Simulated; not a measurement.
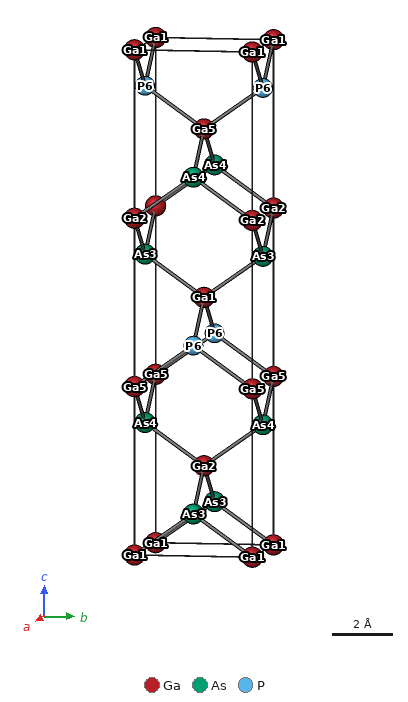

Fig. 1: The structure as given in the input (ball-and-stick view of the cell 2 times as large as that of the calculation, set on its symmetry axes, seen slightly off an axis; atoms are numbered from 1 in the order of the input). Near neighbours in the crystal (not all of them lie inside the picture): Ga has 2 As at 2.45 Å and 2 P at 2.45 Å; Ga has 4 As at 2.45 Å; As has 4 Ga at 2.45 Å; P has 4 Ga at 2.45 Å.

# Geometry relaxation of Ga$_{3}$As$_{2}$P

The run: geometry relaxation of Ga$_{3}$As$_{2}$P (I-4m2, 6 atoms in the cell). Method and program: DFT, PBE, plane waves, norm-conserving potentials.

The structure derives from an entry of the Crystallography Open Database. The run did not end well. Figures and captions count atoms from 1; the log counts them from 0 in places.

The input:
```yaml
crystal:
  lattice:
    - [0.0, -4.0061314466, 0.0]
    - [4.0061314466, 0.0, 0.0]
    - [-2.0030657233, 2.0030657233, 8.4982881366]
  atoms:
    - { symbol: Ga, position: [0.0, 0.0, 0.0], spin: 3.0 }
    - { symbol: Ga, position: [0.6666666667, 0.6666666667, 0.3333333333], spin: 2.0 }
    - { symbol: As, position: [0.5833333333, 0.0833333333, 0.1666666667], spin: 2.0 }
    - { symbol: As, position: [0.25, 0.75, 0.5], spin: 2.0 }
    - { symbol: Ga, position: [0.3333333333, 0.3333333333, 0.6666666667], spin: 1.0 }
    - { symbol: P, position: [0.9166666667, 0.4166666667, 0.8333333333], spin: 1.0 }
basis:
  ecutrho_ratio: 12
kpoints:
  mp_grid: { grid: [8, 8, 8] }
hamiltonian:
  xc: pbe
  pseudopotentials: { kind: nc, accuracy: standard }
scf:
  occupations: { method: gaussian, width: 0.1 }
output:
  forces: true
  eigenvalues: true
  stress: true
relax:
  adjacent_minimum: "off"
  f_tol: 0.01
  max_steps: 45
  cell: { stress_tol: 0.05 }
magnetization:
  spin_polarized: true
```

Launch command:
```bash
dft run input.yaml --threads 2 --pin off --max-ram 5120MiB --backend cpu --events-out ev --progress --plain --runs-dir out
```

Log:
```
Engine: dft, aarch64-unknown-linux-gnu
Pseudopotentials: kind: nc
Pseudopotential: Ga, nc, valence charge 13, recommended cutoff 1088.45545 eV (normal), Ga.nc.paw (PseudoDojo's, or run here from an input of PseudoDojo's; its table is named by hamiltonian.pseudopotentials.accuracy)
Pseudopotential: As, nc, valence charge 15, recommended cutoff 1142.878222 eV (normal), As.nc.paw (PseudoDojo's, or run here from an input of PseudoDojo's; its table is named by hamiltonian.pseudopotentials.accuracy)
Pseudopotential: P, nc, valence charge 5, recommended cutoff 598.650497 eV (normal), P.nc.paw (PseudoDojo's, or run here from an input of PseudoDojo's; its table is named by hamiltonian.pseudopotentials.accuracy)
Functional definition: PBE
  parameter kappa = 0.804
  parameter beta = 0.06672455060314922
  exchange = pbe_x(kappa = kappa, mu = beta*pi^2/3)
  correlation = pbe_c(beta = beta)
Crystal: 6 atoms, lattice volume = 136.390 Å³
Basis set: ecut = 1142.878222 eV, 11927 PW (Γ), exchange–correlation on 160×160×360 points (8 copies of the dense FFT grid, shifted against one another)
Bands: 51, of which v1, the nominal top of the filled ones, is band 37 counted from 1 (36 counted from 0)
Symmetry: 4 space group operations
Space group: Imm2 (ITA 44), of the structure as read, at distance tolerance 5.1e-5 Å
Magnetic group: BNS 44.229 (UNI 327), of the structure as read, at distance tolerance 5.1e-5 Å
k-points: 95 of 512 (time reversal used)
Non-local potential: Ga, projectors of the file, l = 0: 2, l = 1: 2, l = 2: 2
Non-local potential: As, projectors of the file, l = 0: 2, l = 1: 2, l = 2: 2
Non-local potential: P, projectors of the file, l = 0: 2, l = 1: 2, l = 2: 2
Initial density: superposition of atomic densities (chi_scale 0.1, normalization cell)
Starting moments: Σ|m| = 11 μB on 6 of 6 sites
Initial wavefunctions: pseudopotential atomic-orbital guess
Functional: x = pbe(κ = 0.804, μ = 0.2195149727645171), c = pbe(β = 0.06672455060314922)
iter 1 solved again at ethr=3.08e-3 eV; its pass at ethr=3.10e-3 eV (dr2=2.28e0 eV) is discarded
SCF iter   1: F=—  HF=-12201.843612 eV  |F-HF|=—  |Δ(HF+E_count)|=         —  Δρ=1.41e-1 (↑1.41e-1 ↓1.31e-1)  dr2=2.27e0  dr2_m=2.28e1  M=0.004 μB ∫|m|=0.377 μB  β_m=0.30  ethr=3.08e-3  ⟨swp⟩=1.0  Hψ=53006  notcnv=0
preconditioner: auto → Resta (q_TF=auto, 2.464 Å⁻¹)  ε∞=3.3  [insulator: Δε(μ)=0.302 eV  Ē_g=15.432 eV  σ=0.100 eV  W_gap=0.77  n_scr=42 (ndim 8)  ℏωp=23.4 eV  f_vac=0.000  D(μ)=0.05/eV (n_scr^D=0)  ε∞_Penn≈3.3]
spin=Collinear: Resta preconditioning applied to the charge; magnetization (m = ρ↑ − ρ↓) channel mixes plain (no charge-response kernel on spin).
SCF iter   2: F=—  HF=-12203.798207 eV  |F-HF|=—  |Δ(HF+E_count)|=    1.95e0  Δρ=9.86e-2 (↑9.86e-2 ↓9.32e-2)  dr2=1.05e0  dr2_m=1.13e1  M=0.002 μB ∫|m|=0.277 μB  β_m=0.30  ethr=3.07e-3  ⟨swp⟩=1.2  Hψ=9733  notcnv=0
preconditioner: auto → Kerker (q_TF=auto, 2.464 Å⁻¹)  [metal: Δε(μ)=0.088 eV  Ē_g=15.637 eV  σ=0.100 eV  W_gap=0.41  n_scr=42 (ndim 8)  ℏωp=23.4 eV  f_vac=0.000  D(μ)=0.04/eV (n_scr^D=0)]
spin=Collinear: Kerker preconditioning applied to the charge; magnetization (m = ρ↑ − ρ↓) channel mixes plain (no charge-response kernel on spin).
SCF iter   3: F=—  HF=-12204.732532 eV  |F-HF|=—  |Δ(HF+E_count)|=   9.34e-1  Δρ=6.87e-2 (↑6.60e-2 ↓6.87e-2)  dr2=1.25e-1  dr2_m=5.64e0  M=0.001 μB ∫|m|=0.196 μB  β_m=0.30  ethr=1.42e-3  ⟨swp⟩=3.5  Hψ=17790  notcnv=0  defer=171
SCF iter   4: F=—  HF=-12205.284943 eV  |F-HF|=—  |Δ(HF+E_count)|=   5.52e-1  Δρ=4.74e-2 (↑4.73e-2 ↓4.74e-2)  dr2=2.03e-2  dr2_m=2.80e0  M=0.000 μB ∫|m|=0.149 μB  β_m=0.30  ethr=1.68e-4  ⟨swp⟩=1.7  Hψ=13583  notcnv=0  defer=192
SCF iter   5: F=—  HF=-12205.564107 eV  |F-HF|=—  |Δ(HF+E_count)|=   2.79e-1  Δρ=3.35e-2 (↑3.35e-2 ↓3.34e-2)  dr2=6.49e-3  dr2_m=1.40e0  M=0.000 μB ∫|m|=0.113 μB  β_m=0.30  ethr=2.75e-5  ⟨swp⟩=2.1  Hψ=13341  notcnv=0  defer=192
SCF iter   6: F=—  HF=-12205.704678 eV  |F-HF|=—  |Δ(HF+E_count)|=   1.41e-1  Δρ=2.38e-2 (↑2.34e-2 ↓2.38e-2)  dr2=7.57e-4  dr2_m=6.95e-1  M=0.000 μB ∫|m|=0.085 μB  β_m=0.30  ethr=8.77e-6  ⟨swp⟩=2.0  Hψ=13172  notcnv=0  defer=192
Mixer restart at iter 6: flushing history
spin-set hold released at iteration 6 (site moments contracting): the magnetisation degrees of freedom join the quasi-Newton model from the next iteration; the mixer history was flushed
SCF iter   7: F=—  HF=-12205.772547 eV  |F-HF|=—  |Δ(HF+E_count)|=   6.79e-2  Δρ=1.68e-2 (↑1.65e-2 ↓1.68e-2)  dr2=4.17e-4  dr2_m=3.47e-1  M=0.000 μB ∫|m|=0.065 μB  β_m=0.65  ethr=1.02e-6  ⟨swp⟩=2.0  Hψ=14738  notcnv=0  defer=192
SCF iter   8: F=—  HF=-12205.840001 eV  |F-HF|=—  |Δ(HF+E_count)|=   6.75e-2  Δρ=1.93e-4 (↑1.93e-4 ↓1.43e-4)  dr2=8.10e-5  dr2_m=2.96e-5  M=-0.000 μB ∫|m|=0.009 μB  β_m=0.82  ethr=5.63e-7  ⟨swp⟩=3.7  Hψ=20850  notcnv=0  defer=192
SCF iter   9: F=—  HF=-12205.840167 eV  |F-HF|=—  |Δ(HF+E_count)|=   1.66e-4  Δρ=6.90e-5 (↑6.90e-5 ↓6.84e-5)  dr2=4.13e-5  dr2_m=4.23e-6  M=0.000 μB ∫|m|=0.004 μB  β_m=0.91  ethr=1.09e-7  ⟨swp⟩=2.0  Hψ=10929  notcnv=0  defer=304
SCF iter  10: F=—  HF=-12205.840188 eV  |F-HF|=—  |Δ(HF+E_count)|=   2.12e-5  Δρ=2.83e-5 (↑2.83e-5 ↓2.24e-5)  dr2=1.34e-5  dr2_m=1.91e-7  M=-0.000 μB ∫|m|=0.001 μB  β_m=0.96  ethr=5.58e-8  ⟨swp⟩=2.0  Hψ=10672  notcnv=0  defer=339
SCF iter  11: F=—  HF=-12205.840190 eV  |F-HF|=—  |Δ(HF+E_count)|=   1.98e-6  Δρ=9.07e-6 (↑9.07e-6 ↓8.95e-6)  dr2=1.63e-6  dr2_m=3.35e-8  M=-0.000 μB ∫|m|=0.000 μB  β_m=0.98  ethr=1.81e-8  ⟨swp⟩=2.0  Hψ=10626  notcnv=0  defer=360
SCF iter  12: F=—  HF=-12205.840190 eV  |F-HF|=—  |Δ(HF+E_count)|=   4.45e-8  Δρ=3.46e-6 (↑3.46e-6 ↓3.19e-6)  dr2=1.56e-7  dr2_m=2.76e-9  M=-0.000 μB ∫|m|=0.000 μB  β_m=0.99  ethr=2.20e-9  ⟨swp⟩=2.0  Hψ=10373  notcnv=0  defer=360
SCF iter  13: F=—  HF=-12205.840190 eV  |F-HF|=—  |Δ(HF+E_count)|=   3.63e-8  Δρ=1.56e-6 (↑1.56e-6 ↓1.42e-6)  dr2=2.57e-8  dr2_m=1.73e-10  M=0.000 μB ∫|m|=0.000 μB  β_m=0.99  ethr=1.35e-10  ⟨swp⟩=11.0  Hψ=41786  notcnv=0
SCF iter  14: F=—  HF=-12205.840190 eV  |F-HF|=—  |Δ(HF+E_count)|=   1.81e-8  Δρ=7.10e-7 (↑6.22e-7 ↓7.10e-7)  dr2=2.21e-9  dr2_m=1.28e-10  M=0.000 μB ∫|m|=0.000 μB  β_m=1.00  ethr=3.47e-11  ⟨swp⟩=3.7  Hψ=24184  notcnv=0
```

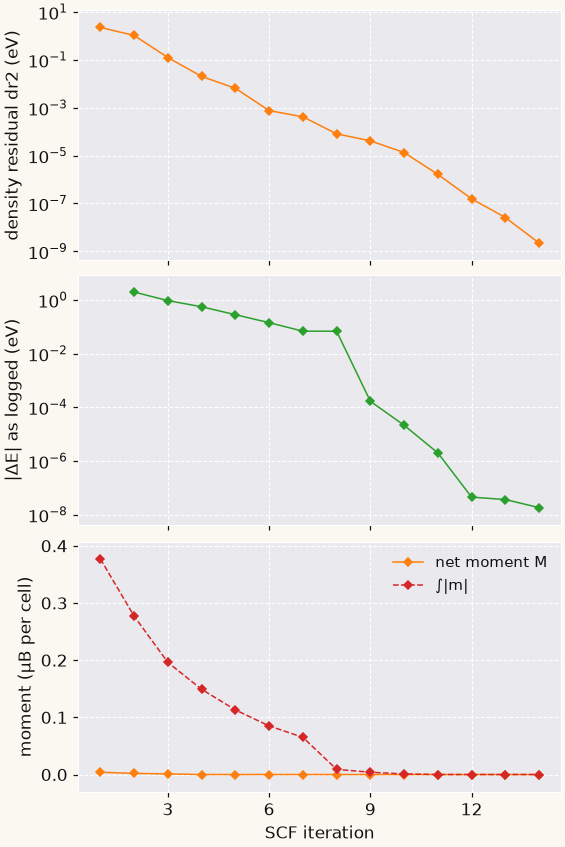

Fig. 2: Convergence of the self-consistent field: density residual dr2, size of the energy change and magnetic moment against the SCF iteration. The run ended after 14 iterations. The net moment stays at 0.0 μB per cell, and ∫|m| falls to zero.

Outcome:

| quantity | value |
| --- | --- |
| outcome | stopped at the time limit |
| space group (tolerance 0.01 Å) | I-4m2 (119) |
| hardware | 2 threads of Arm Neoverse V1, 24 GiB of memory available, shared host |
| wall time | 6.8 min (CPU time 13 min) |
| peak memory | 3.6 GiB |

What went wrong:

Settings chosen away from the usual ones: hamiltonian.pseudopotentials set to {"kind": "nc", "accuracy": "standard"}; magnetization set to {"spin_polarized": true}; basis.ecutrho_ratio set to 12; basis.ecutwfc removed. The run was cut off by its time limit, so the output is incomplete.
